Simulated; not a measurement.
**Energy of KEuS$_{2}$ along an even scaling of the cell**

System: KEuS$_{2}$ (R-3m, 4 atoms in the cell).
Method: Kohn-Sham DFT of a periodic cell, PBE, built-in PAW, spin-polarised.

The 5 runs differ only in the geometry, by an even scaling of the cell at fixed fractional positions. The structure derives from an entry of the Crystallography Open Database.

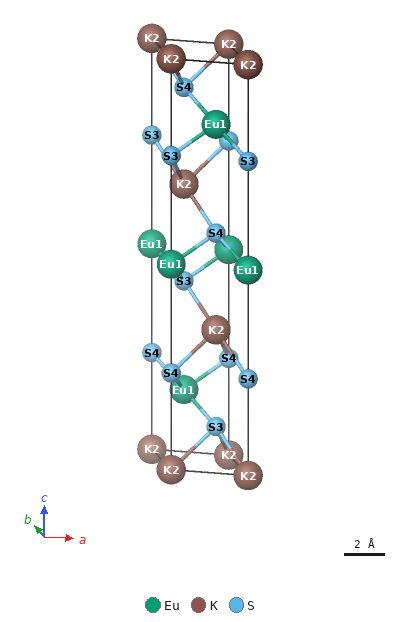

Figure 1. The structure of run 3 (ball-and-stick view of the cell 3 times as large as that of the calculation, set on its symmetry axes, seen slightly off an axis; atoms are numbered from 1 in the order of the input).

## Input of run 3
```yaml
crystal:
  lattice:
    - [2.0352975722, 1.1750796012, 7.2249148601]
    - [-2.0352975722, 1.1750796012, 7.2249148601]
    - [0.0, -2.3501592024, 7.2249148601]
  atoms:
    - { symbol: Eu, position: [0.5, 0.5, 0.5], spin: 7.0 }
    - { symbol: K, position: [0.0, 0.0, 0.0] }
    - { symbol: S, position: [0.76464, 0.76464, 0.76464] }
    - { symbol: S, position: [0.23536, 0.23536, 0.23536] }
hamiltonian:
  xc: pbe
  pseudopotentials: { kind: paw }
magnetization:
  spin_polarized: true
kpoints:
  mp_grid: { grid: [8, 8, 8] }
scf:
  occupations: { method: fermi_dirac, width: 0.05 }
output:
  forces: true
  stress: true
  eigenvalues: true
```

Command:
```bash
dft run input.yaml --threads 2 --pin off --max-ram 5120MiB --backend cpu --events-out ev --progress --plain --runs-dir out
```

Lattice vectors (Å) and fractional positions of run 3:
```
   2.035298    1.175080    7.224915
  -2.035298    1.175080    7.224915
   0.000000   -2.350159    7.224915
Eu  0.500000  0.500000  0.500000
K   0.000000  0.000000  0.000000
S   0.764640  0.764640  0.764640
S   0.235360  0.235360  0.235360
```

Run 2 differs from it as follows:
```diff
-    - [2.0352975722, 1.1750796012, 7.2249148601]
-    - [-2.0352975722, 1.1750796012, 7.2249148601]
-    - [0.0, -2.3501592024, 7.2249148601]
+    - [2.0213567404, 1.1670308582, 7.1754275888]
+    - [-2.0213567404, 1.1670308582, 7.1754275888]
+    - [0.0, -2.3340617164, 7.1754275888]
```

## Results, with one run withheld

```tsv
run	volume per atom (Å³)	free energy per atom, from the lowest run given (meV)	pressure (GPa)
1	24.861	42.04	5.53
2	25.390	?	?
3	25.919	14.07	3.03
4	26.448	5.86	1.96
5	28.035	0.00	−0.64
```

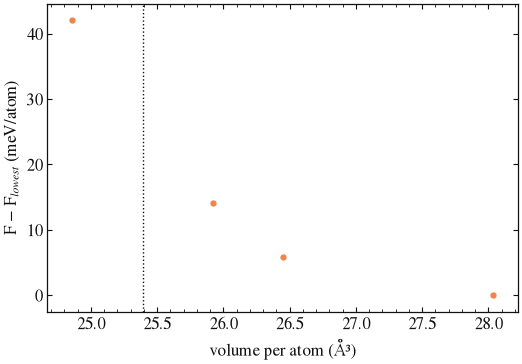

Figure 2. Free energy per atom of the runs given; the dotted line marks run 2.

What should run 2 give?

A quadratic polynomial in V^(−2/3) (the Birch–Murnaghan form), fitted to the 4 runs given, misses them by at most 0.02 meV per atom. With x = V^(−2/3) − 0.11315 Å⁻², it reads F = 8.1765 + 5028.9 x + 6.9357e+05 x² (meV per atom). At run 2 it gives 26.03 meV per atom, and the run itself gives 25.99. The slope of the fit gives a pressure −dF/dV of 4.21 GPa there, and the run prints 4.21 GPa. The fit has its minimum at 27.589 Å³ per atom, where V d²F/dV² gives 42.9 GPa. Cell shape and fractional positions are held, so this is the stiffness under even scaling; the relaxed bulk modulus wasn't computed.

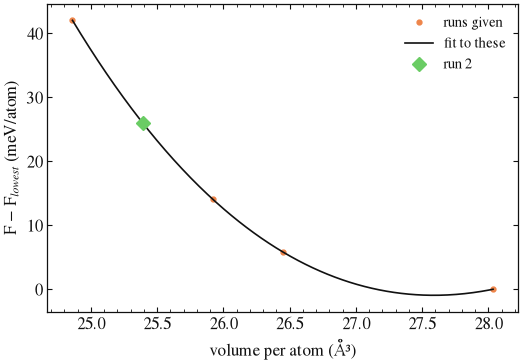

Figure 3. The fit and the withheld run.

## Output, shortened to warnings, some set-up lines, iterations and results (run 2)
```
Basis set: ecut = 420 eV, 2003 PW (Γ), FFT grids on a1−a3, a2−a3, a3, exchange–correlation on 60×60×108 points (8 copies of the dense FFT grid, shifted against one another)
Symmetry: 12 space group operations
k-points: 65 of 512
Initial density: superposition of atomic densities (chi_scale 0.1, normalization cell, long waves kept (reshape's long-wave potential 0.17 eV rms))
[...]
SCF iter   1: F=—  HF=-12115.254987 eV  |F-HF|=—  |Δ(HF+E_count)|=         —  Δρ=2.00e-2 (↑1.99e-2 ↓2.00e-2)  dr2=2.60e0  dr2_m=1.37e-1  M=6.000 μB ∫|m|=6.636 μB  β_m=0.30  …
SCF iter   2: F=—  HF=-12115.095457 eV  |F-HF|=—  |Δ(HF+E_count)|=   1.60e-1  Δρ=1.48e-2 (↑1.48e-2 ↓1.46e-2)  dr2=1.69e0  dr2_m=7.12e-2  M=6.000 μB ∫|m|=6.654 μB  β_m=0.65  …
SCF iter   3: F=—  HF=-12114.815740 eV  |F-HF|=—  |Δ(HF+E_count)|=   2.80e-1  Δρ=3.39e-3 (↑3.39e-3 ↓3.38e-3)  dr2=1.46e-1  dr2_m=1.11e-3  M=6.000 μB ∫|m|=6.723 μB  β_m=0.82  …
SCF iter   4: F=—  HF=-12114.812795 eV  |F-HF|=—  |Δ(HF+E_count)|=         —  Δρ=4.05e-3 (↑4.05e-3 ↓1.16e-3)  dr2=3.16e-2  dr2_m=2.76e-3  M=6.000 μB ∫|m|=6.808 μB  β_m=0.82  …
SCF iter   5: F=—  HF=-12114.823689 eV  |F-HF|=—  |Δ(HF+E_count)|=   1.09e-2  Δρ=2.17e-3 (↑2.17e-3 ↓7.82e-4)  dr2=8.49e-3  dr2_m=1.11e-3  M=6.000 μB ∫|m|=6.799 μB  β_m=0.68  …
SCF iter   6: F=—  HF=-12114.818007 eV  |F-HF|=—  |Δ(HF+E_count)|=   5.68e-3  Δρ=1.23e-3 (↑1.23e-3 ↓5.84e-4)  dr2=6.06e-3  dr2_m=2.14e-4  M=6.000 μB ∫|m|=6.819 μB  β_m=0.84  …
SCF iter   7: F=—  HF=-12114.818902 eV  |F-HF|=—  |Δ(HF+E_count)|=   8.94e-4  Δρ=2.13e-4 (↑2.13e-4 ↓2.03e-4)  dr2=6.47e-4  dr2_m=1.63e-6  M=6.000 μB ∫|m|=6.831 μB  β_m=0.92  …
SCF iter   8: F=—  HF=-12114.818875 eV  |F-HF|=—  |Δ(HF+E_count)|=   2.71e-5  Δρ=1.28e-4 (↑1.28e-4 ↓5.93e-5)  dr2=1.24e-4  dr2_m=2.77e-6  M=6.000 μB ∫|m|=6.832 μB  β_m=0.96  …
SCF iter   9: F=—  HF=-12114.818870 eV  |F-HF|=—  |Δ(HF+E_count)|=   4.53e-6  Δρ=3.27e-5 (↑3.27e-5 ↓2.81e-5)  dr2=1.78e-5  dr2_m=1.17e-7  M=6.000 μB ∫|m|=6.832 μB  β_m=0.98  …
SCF iter  10: F=—  HF=-12114.815276 eV  |F-HF|=—  |Δ(HF+E_count)|=   3.59e-3  Δρ=1.36e-5 (↑1.36e-5 ↓9.03e-6)  dr2=7.55e-7  dr2_m=2.68e-8  M=6.000 μB ∫|m|=6.832 μB  β_m=0.99  …
SCF iter  11: F=—  HF=-12114.815277 eV  |F-HF|=—  |Δ(HF+E_count)|=   8.61e-7  Δρ=5.15e-6 (↑5.15e-6 ↓3.08e-6)  dr2=8.59e-8  dr2_m=3.98e-9  M=6.000 μB ∫|m|=6.833 μB  β_m=1.00  …
SCF iter  12: F=-12114.815277 eV  HF=-12114.815277 eV  |F-HF|=2.24e-8  |Δ(HF+E_count)|=   1.59e-7  Δρ=5.50e-6 (↑5.50e-6 ↓9.92e-7)  dr2=3.95e-8  dr2_m=6.49e-9  M=6.000 μB …
SCF 1 converged in 12 iterations: F = -12114.815277 eV  dr2 = 3.95e-8
SCF converged after 12 iterations
Magnetization: 6.0000 μB (22.0000 up, 16.0000 down)
Absolute magnetization: 6.8322 μB (∫|ρ↑−ρ↓|, with the PAW one-centre terms)
Spin contamination: 0.2667 ħ² per cell (⟨S²⟩ above its minimum at these occupations)
Per-site moments (μB) at R_I (Å): [(6.272648086081973, 1.1397572531293458), (-0.006538779437591584, 1.297621160779355), (-0.16894353718529215, 1.1397572531293463), (-0.1689435371852929, 1.1397572531293458)]
Free energy (F): -12114.815277 eV
Harris-Foulkes:  -12114.815277 eV  (|F-HF|=2.24e-8)
Internal energy: -12114.783182 eV  (E = F + TS)
E sigma→0 (E₀):  -12114.799229 eV
Entropy (-TS):   -0.032096 eV (-8.024 meV/atom)
Fermi energy:    6.784588 eV
--- Per-component energies (eV) ---
  E_band       = -131.002409
  E_kinetic    = 836.341803
  E_local      = -3148.337101  (includes V_loc(G=0)·N_el)
  E_nonlocal   = 515.192593
  E_hartree    = 1230.699737
  E_xc         = -516.205029
  E_vxc        = -554.935470  (∫ρ·V_xc dr)
  E_paw        = -8355.861053  (= ΣΔE_a)
  E_vpaw       = -240.675589  (= ΣTr[D̂ρ^β])
  E_aug_tail   = 0.000000  (compensation charges beyond the density's cutoff)
  E_ewald      = -2676.614132
  E_smearing   = -0.032096  (= −TS)
  E_closure    = -0.000000  (closes the sum)
  Σ components = -12114.815277   (vs F -12114.815277, Δ=0.00e0)
--- Forces (eV/Å), atoms counted from 1 ---
  atom   1  Eu    -0.00000000    -0.00000000     0.00000000
  atom   2  K      0.00000000    -0.00000000     0.00000000
  atom   3  S      0.00000000     0.00000000    -0.24202245
  atom   4  S      0.00000000    -0.00000000     0.24202245
  max |Σ_I F_I| component: 5.55e-17 eV/Å
--- Stress (GPa, compression-positive) ---
        4.464388       0.000000       0.000000
        0.000000       4.464388       0.000000
        0.000000       0.000000       3.711821
  P = ⅓ Tr σ = 4.2135 GPa (42.135 kbar)
```

Timing: 5 timed runs behind this (PBE single point; inputs of 4 atoms) took 16 to 19 s of wall time each (median 16 s), on 2 threads of Arm Neoverse V1. The hosts were shared, so the times are rough. The program was a development build.
